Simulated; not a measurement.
Given this structure:

```cif
data_structure
_symmetry_space_group_name_H-M 'P 1'
_symmetry_Int_Tables_number 1
_cell_length_a 2.4075
_cell_length_b 2.4075
_cell_length_c 2.4075
_cell_angle_alpha 90.000
_cell_angle_beta 90.000
_cell_angle_gamma 90.000
_cell_volume 13.95
loop_
_atom_site_label
_atom_site_type_symbol
_atom_site_fract_x
_atom_site_fract_y
_atom_site_fract_z
_atom_site_occupancy
Si1 Si 0.00000 0.00000 0.00000 1
```

**Say what kind of structure these coordinates give.**

The element is silicon. Space group: Pm-3m (No. 221). Lattice: primitive cubic. In terms of structure types, this is simple cubic (α-Po type). The cell holds one atom. Around each Si lie six Si in an octahedral arrangement at 2.41 Å. The bonds build a three-dimensional framework.

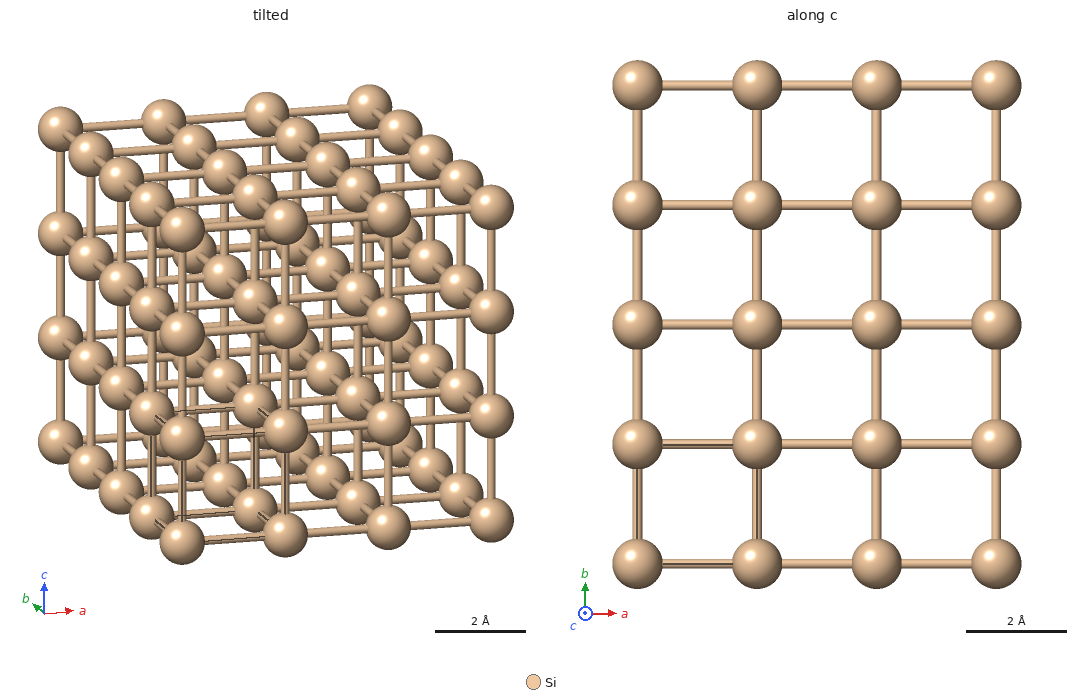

This ball-and-stick model is shown slightly off an axis and along the c axis. The solid box is one conventional unit cell, and 3×4×3 cells are shown.

Starting structure: a structure listed in the Materials Project. The cell was then strained or its atoms displaced on purpose. It was run through an electronic-structure code as a DFT input.

At this level of theory the cell isn't at rest (compressed, at 16 GPa), so its distances can differ from those at equilibrium, the more so the softer the solid.

Cost: the LDA single point behind this took 3.4 s (wall time) on one thread (processor not recorded). Launch command: `dft run input.yaml --threads 1 --pin off --max-ram 1228MiB --backend cpu --events-out ev --progress --plain --runs-dir out`. The program was a development build.
